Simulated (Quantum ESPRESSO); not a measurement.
**A series of single points on BaTiO₃**

System: BaTiO₃ (5 atoms in the cell).
Method: Kohn-Sham DFT of a periodic cell, PBEsol, GBRV 1.5 PBEsol, no spin polarisation (Quantum ESPRESSO 7.5).

The 7 runs differ only in the geometry, by an even scaling of the cell at fixed fractional positions. The structure derives from an entry of the Crystallography Open Database.

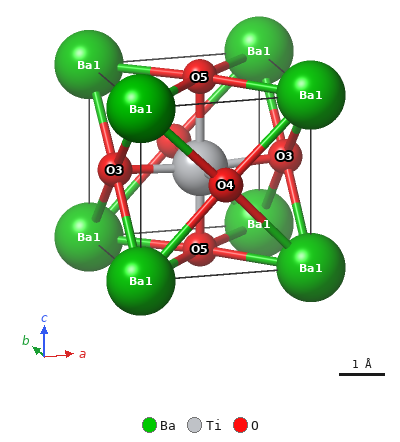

Figure 1. The structure of run 4 (ball-and-stick view of the cell of the calculation, seen slightly off an axis; atoms are numbered from 1 in the order of the input).

### Input of run 4
```
&CONTROL
  calculation = 'scf'
  prefix = 'pwscf'
  outdir = './tmp'
  pseudo_dir = './pseudo'
  tprnfor = .true.
  tstress = .true.
  disk_io = 'nowf'
/
&SYSTEM
  ibrav = 0
  nat = 5
  ntyp = 3
  ecutwfc = 45
  ecutrho = 360
  nbnd = 28
  occupations = 'smearing'
  smearing = 'fd'
  degauss = 0.00367493
/
&ELECTRONS
  conv_thr = 1d-09
  electron_maxstep = 120
  mixing_beta = 0.5
/
ATOMIC_SPECIES
Ba   137.3270 ba_pbesol_v1.uspp.F.UPF
Ti    47.8670 ti_pbesol_v1.4.uspp.F.UPF
O     15.9990 o_pbesol_v1.2.uspp.F.UPF
CELL_PARAMETERS angstrom
   3.9998000000    0.0000000000    0.0000000000
   0.0000000000    3.9998000000    0.0000000000
   0.0000000000    0.0000000000    4.0180000000
ATOMIC_POSITIONS crystal
Ba     0.0000000000    0.0000000000    0.0000000000
Ti     0.5000000000    0.5000000000    0.4900000000
O      0.0000000000    0.5000000000    0.5170000000
O      0.5000000000    0.0000000000    0.5170000000
O      0.5000000000    0.5000000000    0.0190000000
K_POINTS automatic
7 7 7 0 0 0
```

Command:
```bash
OMP_NUM_THREADS=1 mpirun -n 2 pw.x -nk 2 -in pw.in > pw.out
```

Run 5 differs from it as follows:
```diff
-   3.9998000000    0.0000000000    0.0000000000
-   0.0000000000    3.9998000000    0.0000000000
-   0.0000000000    0.0000000000    4.0180000000
+   4.0262895137    0.0000000000    0.0000000000
+   0.0000000000    4.0262895137    0.0000000000
+   0.0000000000    0.0000000000    4.0446100470
```

### Results, with one run withheld

```csv
run,volume per atom (Å³),"free energy per atom, from the lowest run given (meV)",pressure (GPa),gap on the mesh (eV)
1,12.085,15.48,9.01,2.00
2,12.342,4.41,4.62,1.96
3,12.599,0.00,0.69,1.92
4,12.856,1.57,−2.82,1.87
5,13.113,?,?,?
6,13.371,20.13,−8.75,1.79
7,13.628,36.05,−11.25,1.75
```

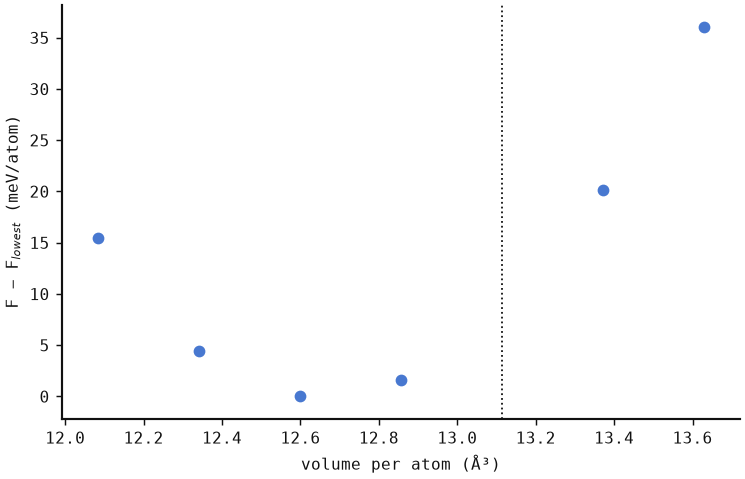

Figure 2. Free energy per atom of the runs given; the dotted line marks run 5.

What should run 5 give?

A cubic polynomial in V^(−2/3) (the Birch–Murnaghan form), fitted to the 6 runs given, misses them by at most 0.01 meV per atom. With x = V^(−2/3) − 0.18280 Å⁻², it reads F = 0.68647 − 1239.6 x + 4.6434e+05 x² + 6.7294e+05 x³ (meV per atom). At run 5 it gives 8.44 meV per atom, and the run itself gives 8.46. The slope of the fit gives a pressure −dF/dV of −5.83 GPa there, and the run prints −5.95 GPa. The two needn't agree exactly: the fit is approximate, and the printed stress carries an error of its own. The fit has its minimum at 12.656 Å³ per atom, where V d²F/dV² gives 178 GPa. Cell shape and fractional positions are held, so this is the stiffness under even scaling; the relaxed bulk modulus wasn't computed. The gap on the mesh goes, without turning, from 2.00 eV in run 1 to 1.75 eV in run 7; run 5 has 1.83 eV. These are gaps of this functional on this mesh, which can miss the band edges; they aren't the measured gap.

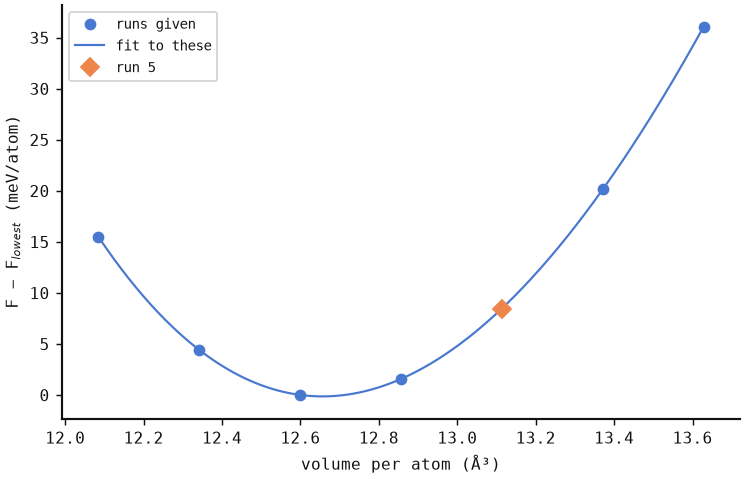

Figure 3. The fit and the withheld run.

### Some lines of the output (run 5)
```
[...]
     total energy              =    -286.16800942 Ry
     total energy              =    -286.73465868 Ry
     total energy              =    -286.72948539 Ry
     total energy              =    -286.73475290 Ry
     total energy              =    -286.73483811 Ry
     total energy              =    -286.73487029 Ry
     total energy              =    -286.73487154 Ry
     total energy              =    -286.73487191 Ry
     total energy              =    -286.73487192 Ry
     the Fermi energy is    10.8451 ev
!    total energy              =    -286.73487192 Ry
     The total energy is F=E-TS. E is the sum of the following terms:
     Computing stress (Cartesian axis) and pressure
          total   stress  (Ry/bohr**3)                   (kbar)     P=      -59.52
```

Notes on the run: negative rho.

Time and hardware: 7 timed runs behind this (PBEsol single point; inputs of 5 atoms) needed 25 to 37 s of wall time each (median 34 s), on 2 MPI ranks of Arm Neoverse V1. The hosts were shared, so the times are rough.
